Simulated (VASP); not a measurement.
CaNi₂ (space group Fd-3m, No. 227). Coordinates: the end point of a relaxation with VASP Kohn-Sham DFT of a periodic cell, MS2, VASP PAW PBE potentials, recommended (VASP).

```cif
data_structure
_symmetry_space_group_name_H-M 'P 1'
_symmetry_Int_Tables_number 1
_cell_length_a 7.1043
_cell_length_b 7.1043
_cell_length_c 7.1043
_cell_angle_alpha 90.000
_cell_angle_beta 90.000
_cell_angle_gamma 90.000
_cell_volume 358.56
loop_
_atom_site_label
_atom_site_type_symbol
_atom_site_fract_x
_atom_site_fract_y
_atom_site_fract_z
_atom_site_occupancy
Ni1 Ni 0.37500 0.87500 0.12500 1
Ni2 Ni 0.37500 0.62500 0.37500 1
Ni3 Ni 0.12500 0.87500 0.37500 1
Ni4 Ni 0.12500 0.62500 0.12500 1
Ca1 Ca 0.25000 0.25000 0.25000 1
Ca2 Ca 0.50000 0.00000 0.50000 1
Ni5 Ni 0.37500 0.37500 0.62500 1
Ni6 Ni 0.37500 0.12500 0.87500 1
Ni7 Ni 0.12500 0.37500 0.87500 1
Ni8 Ni 0.12500 0.12500 0.62500 1
Ca3 Ca 0.25000 0.75000 0.75000 1
Ca4 Ca 0.50000 0.50000 0.00000 1
Ni9 Ni 0.87500 0.87500 0.62500 1
Ni10 Ni 0.87500 0.62500 0.87500 1
Ni11 Ni 0.62500 0.87500 0.87500 1
Ni12 Ni 0.62500 0.62500 0.62500 1
Ca5 Ca 0.75000 0.25000 0.75000 1
Ca6 Ca 0.00000 0.00000 0.00000 1
Ni13 Ni 0.87500 0.37500 0.12500 1
Ni14 Ni 0.87500 0.12500 0.37500 1
Ni15 Ni 0.62500 0.37500 0.37500 1
Ni16 Ni 0.62500 0.12500 0.12500 1
Ca7 Ca 0.75000 0.75000 0.25000 1
Ca8 Ca 0.00000 0.50000 0.50000 1
```

Bonds are taken as Ni–Ni below 2.8 Å; Ca is left out of the net, as the electropositive filling of the structure. Atoms with one bond or none are removed and atoms with two bonds are replaced by edges, until no such atom is left.

What net does this leave?

The result is a uninodal 6-connected, three-periodic net: Ni is a 6-connected node. It is the crs net, known from the B net of the cubic Laves phase and of pyrochlore. It is a single net, without interpenetration.

```json
{"node": "Ni", "links": "6", "point symbol": "3⁶·6⁶·7³", "coordination sequence": "6 18 48 78 126 182"}
```

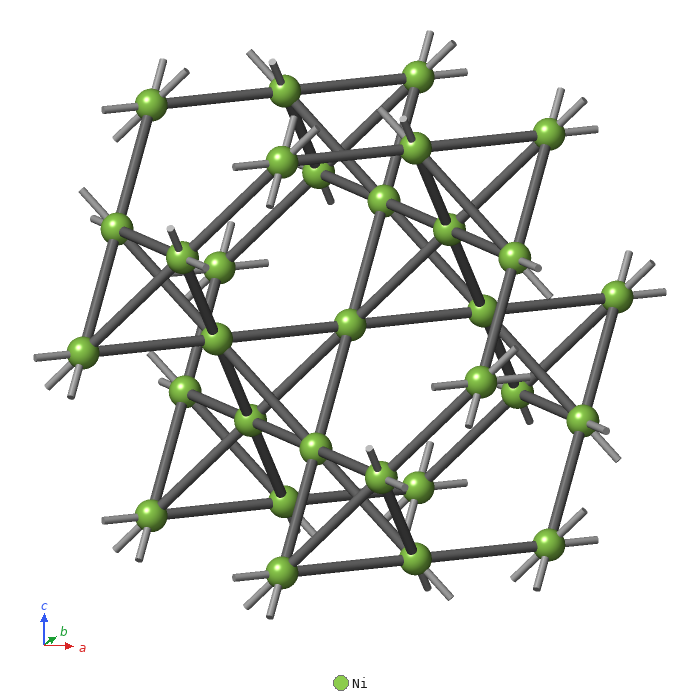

Nodes are coloured by element. Edges to nodes outside the piece are drawn as stubs.

The MS2 cell relaxation behind this (6 atoms in its input) took 21 min (wall time) on one MPI rank of Intel Xeon 6975P-C (Granite Rapids). Command: `mpirun -np 1 vasp_std > vasp.out`. The host was shared with other jobs, which can slow a run.
